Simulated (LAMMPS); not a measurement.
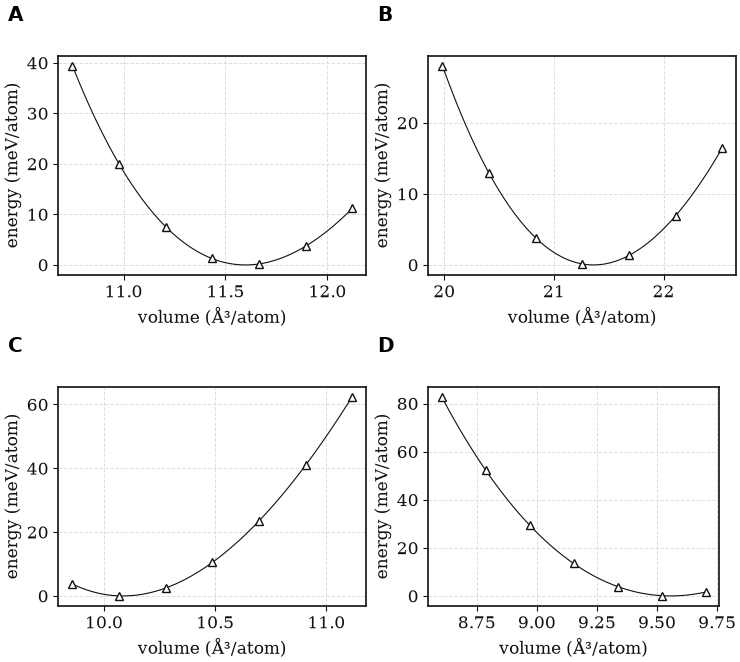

Each panel shows the energy against volume for one of these solids: C, C2/m (No. 12); Fe, Fmmm (No. 69); Si, I4/mmm (No. 139); SiC, P6_3mc (No. 186).

Method: interatomic potential or force field; energies at scaled volumes of the given cell, shape and fractions fixed unless a setting frees them, counted from the fit's minimum, third-order Birch-Murnaghan fit (LAMMPS 22 Jul 2025 update 4).

Match the panels to the solids.

A is Fe (energy from 0.20 meV/atom to 39.42 meV/atom, V0 11.6 Å³/atom, B0 169 GPa); B is Si (energy from 0.14 meV/atom to 28.04 meV/atom, V0 21.36 Å³/atom, B0 89.9 GPa); C is SiC (energy from 0.02 meV/atom to 62.43 meV/atom, V0 10.09 Å³/atom, B0 224 GPa); D is C (energy from 0.11 meV/atom to 82.83 meV/atom, V0 9.556 Å³/atom, B0 238 GPa).

For C, limits of the calculation: the method fails on this cell; the atomic fractions, and in a volume scan the shape, are frozen while scaling, which makes layered, chain and framework solids too stiff.

For Fe, limits of the calculation: the atomic fractions, and in a volume scan the shape, are frozen while scaling, which makes layered, chain and framework solids too stiff.

For Si, limits of the calculation: the atomic fractions, and in a volume scan the shape, are frozen while scaling, which makes layered, chain and framework solids too stiff.

For SiC, limits of the calculation: the atomic fractions, and in a volume scan the shape, are frozen while scaling, which makes layered, chain and framework solids too stiff.

Timing: 4 timed runs behind this needed 0.09 to 0.15 s of wall time each, on one thread of various Arm Neoverse and Intel Xeon processors. Launch command: `lmp -in in.lammps -log none -nocite`. The hosts were shared with other jobs, which can slow a run.
